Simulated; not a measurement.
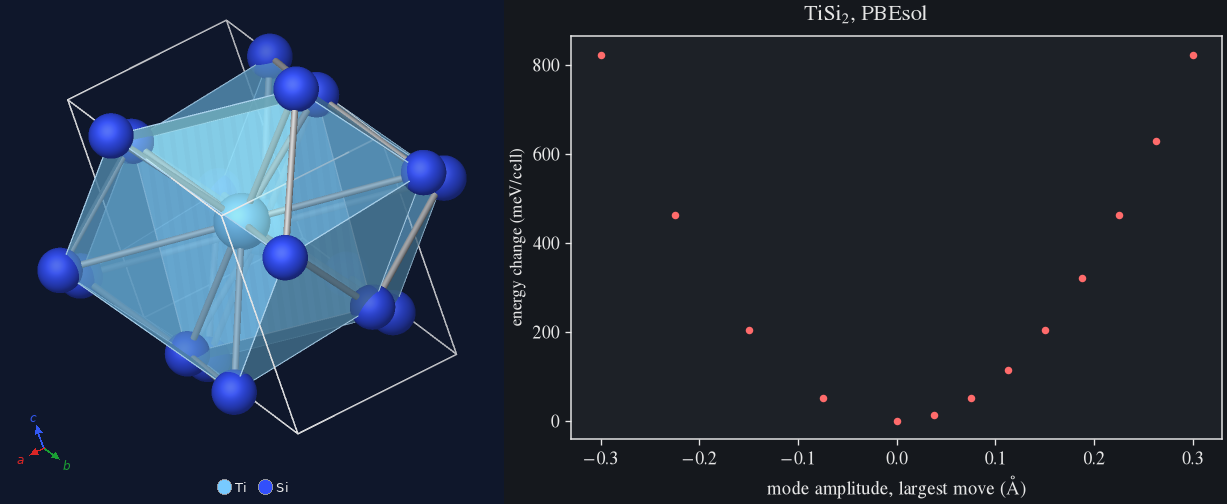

The plot gives the computed energy change against mode amplitude for TiSi₂, space group Fddd (No. 70). The cell is drawn beside the plot.

Structure:
```
CELL_PARAMETERS angstrom
0.00000 4.09106 4.24805
2.38088 0.00000 4.24805
2.38088 4.09106 0.00000
ATOMIC_POSITIONS crystal
Ti 0.75000 0.75000 0.75000
Ti 0.50000 0.50000 0.50000
Si 0.08617 0.41383 0.08617
Si 0.41383 0.08617 0.41383
Si 0.16383 0.83617 0.16383
Si 0.83617 0.16383 0.83617
```

Displacement pattern for amplitude 1 (x, y, z for each atom, in the order of the cell):
```
atom      x     y      z
 Ti1  -0.51  0.00   0.00
 Ti2  -0.51  0.00   0.00
 Si3   0.44  0.00   0.90
 Si4   0.44  0.00  -0.90
 Si5   0.44  0.00   0.90
 Si6   0.44  0.00  -0.90
```

Calculation: a normal mode of the cell frozen into a crystal at growing amplitude, by plane-wave density functional theory with PAW datasets, free energies less that of the undisturbed cell, pressure positive in compression; scalar-relativistic. Level: PBEsol, no spin polarisation.

- wave cutoff: 420 eV
- k mesh: 14×14×14
- occupations: Gaussian
- smearing width: 0.15 eV
- k shift: (0, 0, 0) (mesh steps)
- start: relaxed

The points at mode amplitude −0.225, −0.075, 0.15 and 0.3 follow from computed ones by symmetry.

From this curve and the settings, what does the calculation give for the force along the mode and pressure at the same points?

The force along the mode falls from 5.5 eV/Å at mode amplitude −0.3000 Å to −5.5 eV/Å at 0.3000 Å, and changes sign near 0.000 Å. The pressure goes from 3.404 GPa at mode amplitude −0.3000 Å to 3.404 GPa at 0.3000 Å, not monotonically, with a low of −0.005 GPa at 0.0000 Å.

```json
{"mode amplitude, largest move (Å)": "-0.3000", "force along the mode (eV/Å)": "5.5", "pressure (GPa)": "3.404"}
{"mode amplitude, largest move (Å)": "-0.2250", "force along the mode (eV/Å)": "4.1", "pressure (GPa)": "1.922"}
{"mode amplitude, largest move (Å)": "-0.1500", "force along the mode (eV/Å)": "2.7", "pressure (GPa)": "0.853"}
{"mode amplitude, largest move (Å)": "-0.0750", "force along the mode (eV/Å)": "1.4", "pressure (GPa)": "0.209"}
{"mode amplitude, largest move (Å)": "0.0000", "force along the mode (eV/Å)": "0.0", "pressure (GPa)": "-0.005"}
{"mode amplitude, largest move (Å)": "0.0375", "force along the mode (eV/Å)": "-0.7", "pressure (GPa)": "0.048"}
{"mode amplitude, largest move (Å)": "0.0750", "force along the mode (eV/Å)": "-1.4", "pressure (GPa)": "0.209"}
{"mode amplitude, largest move (Å)": "0.1125", "force along the mode (eV/Å)": "-2.0", "pressure (GPa)": "0.478"}
{"mode amplitude, largest move (Å)": "0.1500", "force along the mode (eV/Å)": "-2.7", "pressure (GPa)": "0.853"}
{"mode amplitude, largest move (Å)": "0.1875", "force along the mode (eV/Å)": "-3.4", "pressure (GPa)": "1.335"}
{"mode amplitude, largest move (Å)": "0.2250", "force along the mode (eV/Å)": "-4.1", "pressure (GPa)": "1.922"}
{"mode amplitude, largest move (Å)": "0.2625", "force along the mode (eV/Å)": "-4.8", "pressure (GPa)": "2.612"}
{"mode amplitude, largest move (Å)": "0.3000", "force along the mode (eV/Å)": "-5.5", "pressure (GPa)": "3.404"}
```

Run times: 9 of the runs behind this (PBEsol single point; inputs of 6 atoms) took 17 to 33 s of wall time each (median 22 s), on 2 threads of Intel Xeon 6975P-C (Granite Rapids). Launch command: `dft run input.yaml --threads 2 --pin off --max-ram 5120MiB --backend cpu --events-out ev --progress --plain --runs-dir out`. The hosts were shared, so the times are rough. The program was a development build.
